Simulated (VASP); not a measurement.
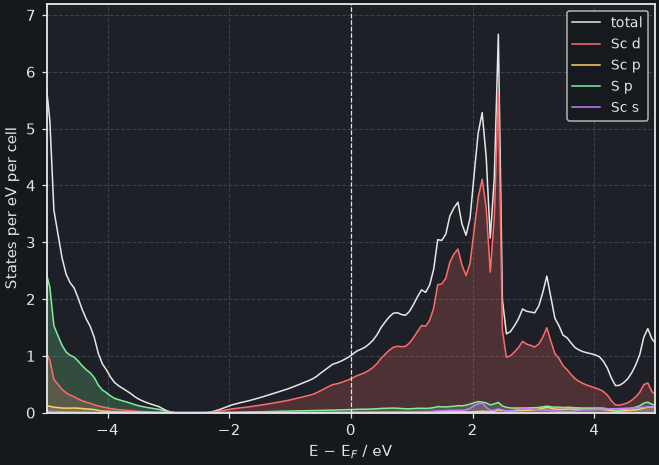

Density of states. Energies are counted from the Fermi level. The partial curves are projected inside the PAW spheres; the rest of the total lies in parts that aren't drawn and between the spheres.

System: rocksalt ScS, space group Fm-3m (No. 225), 2 atoms in the primitive cell.

```xyz
2
Lattice="0.0000 2.5518 2.5518 2.5518 0.0000 2.5518 2.5518 2.5518 0.0000" Properties=species:S:1:pos:R:3 pbc="T T T"
Sc    2.5518    2.5518    2.5518
S     0.0000    0.0000    0.0000
```

Level of theory: LDA, VASP PAW LDA potentials, release 64 (Sc_sv, S), no spin polarisation, no spin-orbit coupling, 8×8×8 k mesh in the self-consistent step, 350 eV cutoff, Gaussian smearing of 0.1 eV; code VASP.

### What is the density of states at the Fermi level?

It is a metal. The density of states at the Fermi level is about 1 per eV and cell (mean within 0.25 eV), or 0.51 per atom.

### Where is the tallest peak in the window, and which states make it?

The tallest peak in the window is at 2.4 eV; by projected weight it is Sc d almost alone (inside the spheres).

### Which states dominate at the Fermi level?

By projected weight, the states within 0.3 eV of the Fermi level are Sc d (90 %).

The density of states was taken on a 12×12×12 mesh with the tetrahedron method. The k mesh is thin for a metal, so its Fermi level is uncertain. The cell was derived from a database entry in an earlier step, so it needn't be the measured one.

Time and hardware: the VASP run behind this (2 atoms in its input) took 8.8 s of wall time on one MPI rank of Intel Xeon 6975P-C (Granite Rapids). Command: `mpirun -np 1 vasp_std > vasp.out`. The host was shared, so the time is rough.
